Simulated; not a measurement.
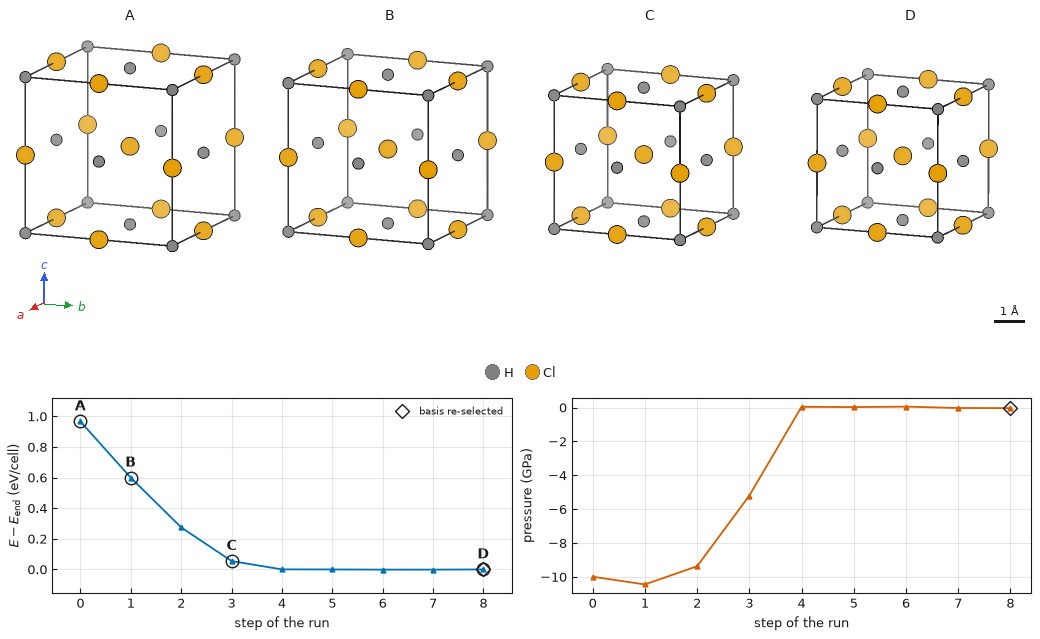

Frames of a relaxation of solid HCl (set up in Fm-3m), marked on the history of the run. The picture is a ball-and-stick view of the conventional cell (4 times the calculation's cell), seen slightly off an axis. Lengths and directions refer to the drawn axes.

These are results of DFT, PAW plane waves, r2SCAN, not measurements.

Input file:
```yaml
crystal:
  lattice:
    - [0.0, 2.744997, 2.744997]
    - [2.744997, 0.0, 2.744997]
    - [2.744997, 2.744997, 0.0]
  atoms:
    - { symbol: H, position: [0.0, 0.0, 0.0] }
    - { symbol: Cl, position: [0.5, 0.5, 0.5] }
  symmetry: { tolerance: 0.0003 }
kpoints:
  mp_grid: { grid: [6, 6, 6], shift: [0.5, 0.5, 0.5] }
magnetization:
  spin_polarized: false
scf:
  occupations: { method: methfessel_paxton, width: 0.001 }
  eigensolver: { kind: davidson }
hamiltonian:
  pseudopotentials: { kind: paw }
  xc: r2scan
basis:
  ecutwfc: 500
output:
  forces: true
  stress: true
  eigenvalues: true
  write_density: true
  write_potential: true
  elf: true
  volumetric_format: npy
relax:
  max_steps: 40
  cell: {}
```

Run as
```bash
dft run input.yaml --threads 1 --pin off --max-ram 2560MiB --backend cpu --events-out ev --progress --plain --runs-dir out
```

Question: Describe the path.

Answer: No atom moves by more than 0.005 Å relative to the cell. The volume changes by −44.2 %, with a = b = c 5.490 → 4.520 Å (−17.7 %), α 90.0° → 89.5°, β 90.0° → 89.5°, γ 90.0° → 89.5°. The space group (tolerance 0.01 Å) goes from Fm-3m (No. 225) to R-3m (No. 166). The energy falls by 0.967 eV per cell of the calculation in 7 accepted moves (8 points after the start). All forces vanish by symmetry, so only the cell relaxes. Pressure: −9.98 GPa at the start and −0.03 GPa at the end. At 1 point the geometry stayed and the basis and grid were re-selected for the new cell (energy shift of 1.1 meV per cell of the calculation at most each time). Energy changes below include the shifts from bases selected anew. From step 0 to 1: volume −13.8 %, energy −0.367 eV per cell of the calculation. From step 1 to 3: volume −27.3 %, energy −0.545 eV per cell of the calculation. From step 3 to 8: volume −10.9 %, energy −54.9 meV per cell of the calculation.

The run behind this (2 atoms in its input) took 9.8 s of wall time on one thread (processor not recorded). The program was a development build.
